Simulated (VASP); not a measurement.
# HfSi2 (Cmcm) in VASP: notebook, part 2 of 2

VASP 6.6.1. Earlier steps stand in the parts before.

### Step 3. Band structure, PBE

INCAR reads:

```
SYSTEM = HfSi2
PREC     = Accurate       ! precision mode
ENCUT    = 520            ! plane-wave cutoff, eV
EDIFF    = 1E-7           ! SCF threshold, eV
ISMEAR   = -1             ! smearing method
SIGMA    = 0.05           ! smearing width, eV
LREAL    = .FALSE.        ! projectors in reciprocal space
LASPH    = .TRUE.         ! aspherical terms in the spheres
NELM     = 60             ! most SCF steps
ALGO     = Normal         ! electronic algorithm
ISIF     = 2              ! what is computed and relaxed
LWAVE    = .FALSE.        ! write WAVECAR
LCHARG   = .FALSE.        ! write CHGCAR
LMAXMIX  = 4              ! l up to which the mixer works
GGA      = PE             ! functional
NBANDS   = 27             ! bands
```

KPOINTS reads:

```
Automatic mesh
0
G
  8 8 7
  0 0 0
```

POSCAR reads:

```
HfSi2
1.0
    1.8360000000     -7.2850000000      0.0000000000
    1.8360000000      7.2850000000      0.0000000000
    0.0000000000      0.0000000000      3.6410000000
Hf Si
2 4
Direct
    0.1060000000      0.8940000000      0.2500000000
    0.8940000000      0.1060000000      0.7500000000
    0.7500000000      0.2500000000      0.2500000000
    0.2500000000      0.7500000000      0.7500000000
    0.4410000000      0.5590000000      0.2500000000
    0.5590000000      0.4410000000      0.7500000000
```

KPOINTS_OPT reads:

```
path GXSRAZGYX1A1TY,ZT
20
line-mode
reciprocal
 0.0000000000  0.0000000000  0.0000000000  G
 0.2658791134  0.2658791134  0.0000000000  X

 0.2658791134  0.2658791134  0.0000000000  X
 0.0000000000  0.5000000000  0.0000000000  S

 0.0000000000  0.5000000000  0.0000000000  S
 0.0000000000  0.5000000000  0.5000000000  R

 0.0000000000  0.5000000000  0.5000000000  R
 0.2658791134  0.2658791134  0.5000000000  A

 0.2658791134  0.2658791134  0.5000000000  A
 0.0000000000  0.0000000000  0.5000000000  Z

 0.0000000000  0.0000000000  0.5000000000  Z
 0.0000000000  0.0000000000  0.0000000000  G

 0.0000000000  0.0000000000  0.0000000000  G
-0.5000000000  0.5000000000  0.0000000000  Y

-0.5000000000  0.5000000000  0.0000000000  Y
-0.2658791134  0.7341208866  0.0000000000  X1

-0.2658791134  0.7341208866  0.0000000000  X1
-0.2658791134  0.7341208866  0.5000000000  A1

-0.2658791134  0.7341208866  0.5000000000  A1
-0.5000000000  0.5000000000  0.5000000000  T

-0.5000000000  0.5000000000  0.5000000000  T
-0.5000000000  0.5000000000  0.0000000000  Y

 0.0000000000  0.0000000000  0.5000000000  Z
-0.5000000000  0.5000000000  0.5000000000  T
```

Potentials or basis: VASP PAW PBE potentials, release 64 (Hf_pv, Si).

Run with:

```bash
$ cat potpaw_PBE.64/Hf_pv/POTCAR potpaw_PBE.64/Si/POTCAR > POTCAR
$ mpirun -np 1 vasp_std > vasp.out
```

OUTCAR:

```text
SYSTEM = HfSi2
   PREC = Accurate
   ENCUT = 520
   EDIFF = 1E-7
   ISMEAR = -1
   LREAL = .FALSE.
   LASPH = .TRUE.
   NELM = 60
   ISIF = 2
   GGA = PE

 ion  position               nearest neighbor table
   1  0.106  0.894  0.250-   6 2.67   6 2.67   6 2.67   6 2.67   4 2.78   4 2.78   3 2.79   3 2.79
                             5 3.02   5 3.02   2 3.59   2 3.59
   2  0.894  0.106  0.750-   5 2.67   5 2.67   5 2.67   5 2.67   3 2.78   3 2.78   4 2.79   4 2.79
                             6 3.02   6 3.02   1 3.59   1 3.59
[... 937 lines left out ...]
  -------------------------------------------------------------------------------------
  Total        1.3882695     -0.2264484      1.0684564      0.0000000      0.0000000      0.0000000
  in kB       22.8366010     -3.7250059     17.5757743      0.0000000      0.0000000      0.0000000
  external PRESSURE =      12.2291231 kB  Pullay stress =       0.0000000 kB

 VOLUME and BASIS-vectors are now :
 -----------------------------------------------------------------------------
  energy-cutoff  :      520.00
  volume of cell :       97.40
      direct lattice vectors                 reciprocal lattice vectors
     1.836000000 -7.285000000  0.000000000     0.272331155 -0.068634180  0.000000000
     1.836000000  7.285000000  0.000000000     0.272331155  0.068634180  0.000000000
     0.000000000  0.000000000  3.641000000     0.000000000  0.000000000  0.274649821

 POSITION                                       TOTAL-FORCE (eV/Angst)
 -----------------------------------------------------------------------------------
      1.83600      5.74058      0.91025         0.000000      0.152256     -0.000000
      1.83600     -5.74058      2.73075         0.000000     -0.152256     -0.000000
      1.83600     -3.64250      0.91025         0.000000      0.050645      0.000000
      1.83600      3.64250      2.73075         0.000000     -0.050645      0.000000
      1.83600      0.85963      0.91025         0.000000     -0.672253      0.000000
      1.83600     -0.85963      2.73075         0.000000      0.672253      0.000000
 -----------------------------------------------------------------------------------
    total drift:                               -0.000000      0.000000     -0.000000

  FREE ENERGIE OF THE ION-ELECTRON SYSTEM (eV)
  ---------------------------------------------------
  free  energy   TOTEN  =       -44.8760861160 eV

  energy  without entropy=      -44.8624101661  energy(sigma->0) =      -44.86924814
```

It took 11 min on 1 thread of Intel Xeon Platinum 8259CL at 2.50GHz (Skylake/Cascade Lake), shared host; peak memory 0.48 GiB.

Results:

```yaml
Free_energy: -44.8761 eV
Pressure: 1.2 GPa
Largest_force: 0.672 eV/Å
Band_gap_along_the_path: none (metal or under the smearing width)
```

Forces on the atoms (eV/Å):
```
Hf   0.000  0.152  0.000
Hf   0.000 -0.152  0.000
Si   0.000  0.051  0.000
Si   0.000 -0.051  0.000
Si   0.000 -0.672  0.000
Si   0.000  0.672  0.000
```

Stress tensor (GPa, compression positive):
```
 2.28  0.00  0.00
 0.00 -0.37  0.00
 0.00  0.00  1.76
```

Levels at the corners of the path, in eV from the Fermi level:
| point | band 16 | band 17 | band 18 | band 19 | band 20 | band 21 |
| --- | --- | --- | --- | --- | --- | --- |
| Γ | -2.24 | -2.22 | 0.17 | 1.10 | 1.36 | 1.68 |
| X | -1.56 | -0.97 | -0.58 | -0.16 | 1.04 | 1.25 |
| X | -1.56 | -0.97 | -0.58 | -0.16 | 1.04 | 1.25 |
| S | -1.68 | -0.86 | -0.48 | -0.41 | 0.83 | 1.23 |
| S | -1.68 | -0.86 | -0.48 | -0.41 | 0.83 | 1.23 |
| R | -3.41 | -2.49 | -2.49 | 1.80 | 1.80 | 2.70 |
| R | -3.41 | -2.49 | -2.49 | 1.80 | 1.80 | 2.70 |
| A | -3.42 | -2.49 | -2.49 | 1.45 | 1.45 | 3.08 |
| A | -3.42 | -2.49 | -2.49 | 1.45 | 1.45 | 3.08 |
| Z | -1.99 | -0.11 | -0.11 | 0.16 | 0.16 | 1.85 |
| Z | -1.99 | -0.11 | -0.11 | 0.16 | 0.16 | 1.85 |
| Γ | -2.24 | -2.22 | 0.17 | 1.10 | 1.36 | 1.68 |
| Γ | -2.24 | -2.22 | 0.17 | 1.10 | 1.36 | 1.68 |
| Y | -1.92 | -1.59 | 0.48 | 1.24 | 1.39 | 1.54 |
| Y | -1.92 | -1.59 | 0.48 | 1.24 | 1.39 | 1.54 |
| X1 | -1.56 | -0.97 | -0.58 | -0.16 | 1.04 | 1.25 |
| X1 | -1.56 | -0.97 | -0.58 | -0.16 | 1.04 | 1.25 |
| A1 | -3.42 | -2.49 | -2.49 | 1.45 | 1.45 | 3.08 |
| A1 | -3.42 | -2.49 | -2.49 | 1.45 | 1.45 | 3.08 |
| T | -2.32 | -0.91 | -0.91 | 0.03 | 0.03 | 2.58 |
| T | -2.32 | -0.91 | -0.91 | 0.03 | 0.03 | 2.58 |
| Y | -1.92 | -1.59 | 0.48 | 1.24 | 1.39 | 1.54 |
| Z | -1.99 | -0.11 | -0.11 | 0.16 | 0.16 | 1.85 |
| T | -2.32 | -0.91 | -0.91 | 0.03 | 0.03 | 2.58 |

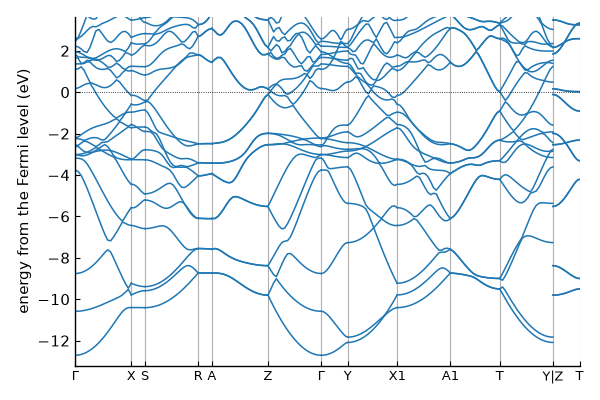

Bands along the path. Deeper bands lie below the picture.

Caveat: spin-orbit coupling is left out, which moves the levels of the heavy elements.
